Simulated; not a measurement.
# Calculations on Li2ZrN2

## 1. Relaxation

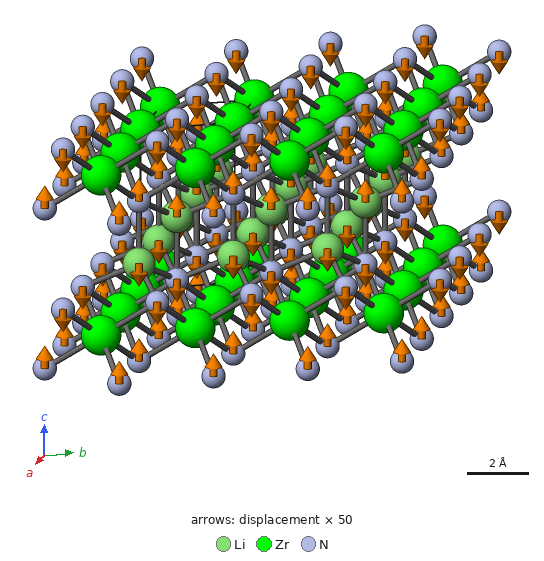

This is a relaxation of crystalline Li$_{2}$ZrN$_{2}$ (set up in P-3m1). The starting structure is drawn; orange arrows show the displacements (the part carried along by the change of the cell is left out), magnified 50 times.

Style: ball-and-stick. Shown: the cell of the calculation, repeated 3 × 3 × 1 with one cell outlined, slightly off an axis.

Case: volume × 1.03, shape and atoms relaxed.

All numbers below come from DFT r2SCAN, scalar-relativistic, plane waves, PAW.

Input
```yaml
crystal:
  lattice:
    - [3.3113230541, 0.0, 0.0]
    - [-1.6556615271, 2.867689885, 0.0]
    - [0.0, 0.0, 5.4817248409]
  atoms:
    - { symbol: Li, position: [0.6666666667, 0.3333333333, 0.384206731] }
    - { symbol: Li, position: [0.3333333333, 0.6666666667, 0.615793269] }
    - { symbol: Zr, position: [0.0, 0.0, 0.0] }
    - { symbol: "N", position: [0.6666666667, 0.3333333333, 0.7769767905] }
    - { symbol: "N", position: [0.3333333333, 0.6666666667, 0.2230232095] }
basis:
  ecutwfc: 500
kpoints:
  mp_grid: { grid: [9, 9, 6] }
hamiltonian:
  xc: r2scan
scf:
  occupations: { method: gaussian, width: 0.02 }
output:
  forces: true
  stress: true
  eigenvalues: true
relax:
  adjacent_minimum: "off"
  f_tol: 0.01
  max_steps: 30
  cell: { stress_tol: 0.1, fix: [volume] }
```

Launched with:
```bash
dft run input.yaml --threads 1 --pin off --max-ram 2560MiB --backend cpu --events-out ev --progress --plain --runs-dir out
```

What did the optimiser do to the structure, and how much energy did it gain?

After 4 accepted moves (5 points after the start) the energy has fallen by 1.0 meV per atom. The largest force component goes from 0.23 to 0.0008 eV/Å. Pressure: −4.83 GPa at the start and −3.73 GPa at the end. The SCF was repeated once at an unchanged geometry on a basis and grid sized afresh for the cell, which shifted the energy by less than 0.05 meV per atom at most. The largest moves relative to the cell, 0.016 Å, are those of Li1, Li2, N4 and N5. N4 goes along +c. Largest moves by element: N 0.016 Å, Li 0.016 Å. Zr stays in place. The drawn cell changes at constant volume: a = b 3.311 → 3.302 Å (−0.3 %), c 5.482 → 5.514 Å (+0.6 %). Among the contacts that change: Li1–N4 2.153 → 2.197 Å, Li1–Li2 2.295 → 2.312 Å, Zr3–Zr3 3.311 → 3.302 Å, Zr3–N4 2.269 → 2.260 Å. The space group stays P-3m1 (No. 164). The run took 23 s on 1 thread of AMD EPYC 9R14 (Zen 4), with other jobs on the host, peak memory 0.57 GiB.

## 2. Relaxation

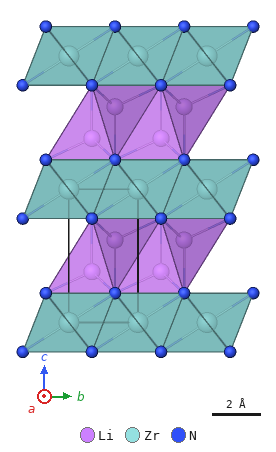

Starting structure of crystalline Li$_{2}$ZrN$_{2}$ (set up in P-3m1). Style: polyhedral. Shown: the cell of the calculation, repeated 1 × 2 × 2 with one cell outlined, along the a axis.

Case: volume × 1.06, shape and atoms relaxed.

Level of theory: DFT r2SCAN, scalar-relativistic, plane waves, PAW.

Input file:
```yaml
crystal:
  lattice:
    - [3.3334196119, 0.0, 0.0]
    - [-1.666709806, 2.8868260654, 0.0]
    - [0.0, 0.0, 5.5668434165]
  atoms:
    - { symbol: Li, position: [0.6666666667, 0.3333333333, 0.3813562462] }
    - { symbol: Li, position: [0.3333333333, 0.6666666667, 0.6186437538] }
    - { symbol: Zr, position: [0.0, 0.0, 0.0] }
    - { symbol: "N", position: [0.6666666667, 0.3333333333, 0.7798349598] }
    - { symbol: "N", position: [0.3333333333, 0.6666666667, 0.2201650402] }
basis:
  ecutwfc: 500
kpoints:
  mp_grid: { grid: [9, 9, 6] }
hamiltonian:
  xc: r2scan
scf:
  occupations: { method: gaussian, width: 0.02 }
output:
  forces: true
  stress: true
  eigenvalues: true
relax:
  adjacent_minimum: "off"
  f_tol: 0.01
  max_steps: 30
  cell: { stress_tol: 0.1, fix: [volume] }
```

Command:
```bash
dft run input.yaml --threads 1 --pin off --max-ram 2560MiB --backend cpu --events-out ev --progress --plain --runs-dir out
```

**What does the optimiser find from here?**

Over 4 accepted moves (5 points after the start) the energy falls by 6.5 meV per cell of the calculation. Largest force component: 0.22 eV/Å at the start, 0.00065 eV/Å at the end. Pressure: −7.98 GPa at the start and −6.59 GPa at the end. At 1 point the geometry stayed and the basis and grid were re-selected for the new cell (energy shift of less than 0.05 meV per cell of the calculation at most each time). The largest moves relative to the cell, 0.023 Å, are those of Li1 and Li2. Li1 goes along −c. Largest moves by element: Li 0.023 Å, N 0.019 Å. Zr stays in place. The drawn cell changes at constant volume: a = b 3.333 → 3.320 Å (−0.4 %), c 5.567 → 5.612 Å (+0.8 %). Some distances before and after: Li1–N4 2.218 → 2.278 Å, Li1–Li2 2.334 → 2.361 Å, Zr3–Zr3 3.333 → 3.320 Å, Zr3–N4 2.282 → 2.270 Å. The space group stays P-3m1 (No. 164). Cost: 25 s on 1 thread of AMD EPYC 9R14 (Zen 4), with other jobs on the host, peak memory 0.57 GiB.

## 3. A change

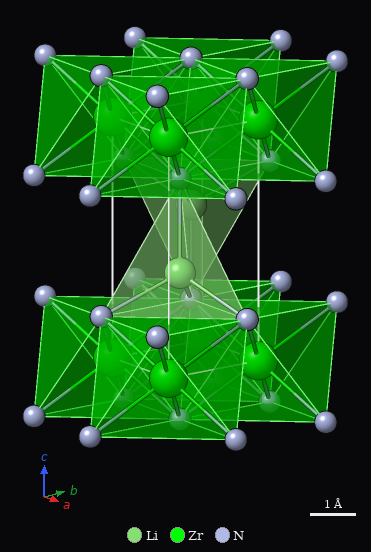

Reference structure: solid Li2ZrN2 (set up in P-3m1). Style: polyhedral. Shown: the cell of the calculation, slightly off an axis.

Level of theory: DFT r2SCAN, scalar-relativistic, plane waves, PAW. Set-up: plane-wave cutoff 500 eV; k-point mesh 9 × 9 × 6; occupations gaussian; smearing width 0.02 eV; no spin polarisation.

Now this is done to it. The volume is changed by −6.0 %. The cell's shape and the atoms are relaxed at that volume.

Input
```yaml
crystal:
  lattice:
    - [3.2195208148, 0.0, 0.0]
    - [-1.6097604074, 2.7881868136, 0.0]
    - [0.0, 0.0, 5.2921054831]
  atoms:
    - { symbol: Li, position: [0.6666666667, 0.3333333333, 0.3864496297] }
    - { symbol: Li, position: [0.3333333333, 0.6666666667, 0.6135503703] }
    - { symbol: Zr, position: [0.0, 0.0, 0.0] }
    - { symbol: "N", position: [0.6666666667, 0.3333333333, 0.7743128952] }
    - { symbol: "N", position: [0.3333333333, 0.6666666667, 0.2256871048] }
basis:
  ecutwfc: 500
kpoints:
  mp_grid: { grid: [9, 9, 6] }
hamiltonian:
  xc: r2scan
scf:
  occupations: { method: gaussian, width: 0.02 }
output:
  forces: true
  stress: true
  eigenvalues: true
relax:
  adjacent_minimum: "off"
  f_tol: 0.01
  max_steps: 30
  cell: { stress_tol: 0.1, fix: [volume] }
```

Launched with:
```bash
dft run input.yaml --threads 1 --pin off --max-ram 2560MiB --backend cpu --events-out ev --progress --plain --runs-dir out
```

Q: What does the calculation give for the changed structure?

A: It costs 17.8 meV per atom. The pressure goes from 0.0 to 10.0 GPa. The drawn cell changes as follows: a = b 3.279 → 3.226 Å (−1.6 %), c 5.428 → 5.272 Å (−2.9 %); the volume changes by −6.0 %. The largest moves relative to the cell, 0.027 Å, are those of N4 and N5. N4 goes along −c. By element the largest moves are N 0.027 Å, Li 0.019 Å. Zr stays in place. Among the bonded contacts that change: Li–N 2.132 → 2.025 Å, Li–N 2.085 → 2.044 Å, N–Zr 2.247 → 2.217 Å. The space group stays P-3m1 (No. 164).

Drawn alike, the variant:

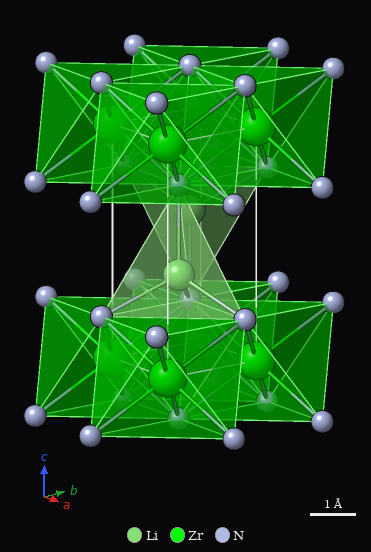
